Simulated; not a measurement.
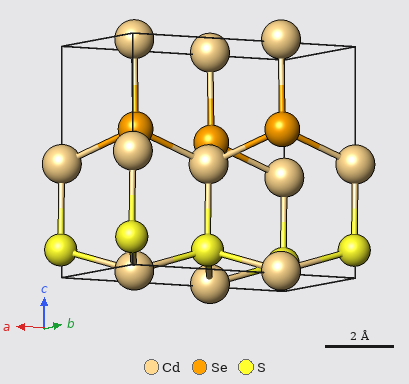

Drawn in the ball-and-stick manner and seen from a general direction. The conventional unit cell is outlined; an atom on or near a face, edge or corner is repeated at each equivalent position.

Contacts drawn as bonds: Cd–S up to 3.24 Å, Cd–Se up to 3.37 Å (cut-off distances).

The composition is Cd$_{2}$SeS.

How many neighbours does Se have, and of what kind?

Answer. Four Cd in a tetrahedral arrangement at about 2.7 Å.

What lies around S?

Answer. Each S has four Cd in a tetrahedral arrangement at about 2.6 Å.

In how many dimensions do the bonds extend?

Answer. The bonds build a three-dimensional framework.

Its origin is a structure listed in the Materials Project. The cell was then strained or its atoms displaced on purpose. An electronic-structure calculation with the program was run on it.

Run time: the HSE06 single point behind this (4 atoms in its input) took 3.5 min of wall time on 4 threads of Arm Neoverse V1, with a peak memory of 2.9 GiB. The host was shared, and the program was a development build.
